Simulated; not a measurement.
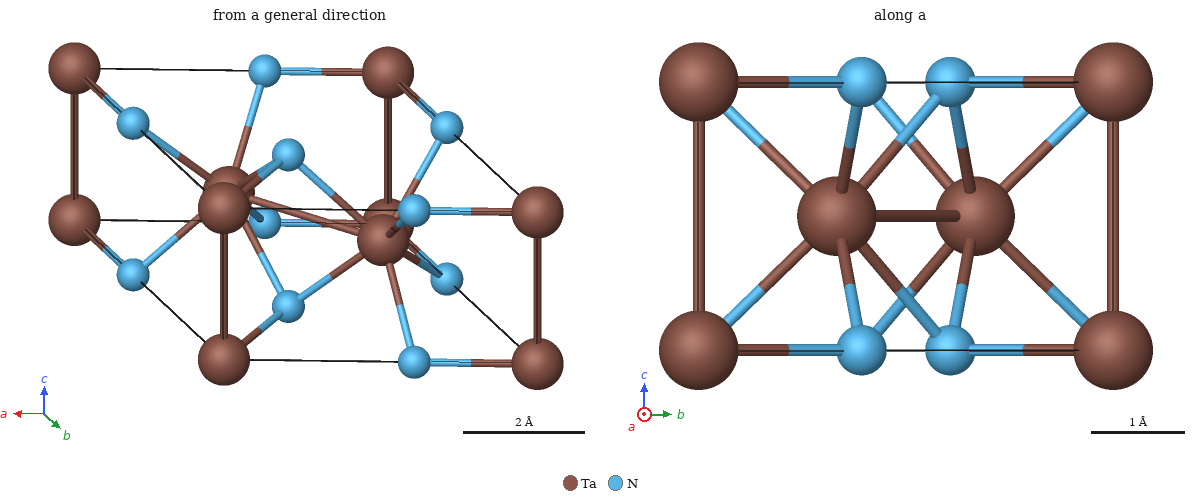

A ball-and-stick rendering, viewed from a general direction and along the a axis. The conventional unit cell is drawn as a box.

Bond cut-offs: N–Ta up to 2.73 Å, Ta–Ta up to 3.13 Å (cut-off distances).

What ratio of elements does the structure have?

Answer. TaN. The cell holds 3 Ta, 3 N, counting shared atoms by their share.

Which of the 230 space groups is it?

Answer. P-62m (No. 189), with Ta on 2d, Ta on 1a and N on 3f.

How do the bonded atoms link up through the crystal?

Answer. The bonds build a three-dimensional framework.

It derives from a structure as deposited in the Crystallography Open Database. Earlier steps of the study, as a rule a relaxation of our own, may have changed the cell and positions, so they can lie some per cent off the listed ones. It was run through an electronic-structure code as a DFT input.

Cost: a run of the PBEsol single point behind this (6 atoms in its input) took 38 s on one thread of Arm Neoverse N1, with a peak memory of 0.35 GiB. The host was shared, so the time is rough. The program was a development build.
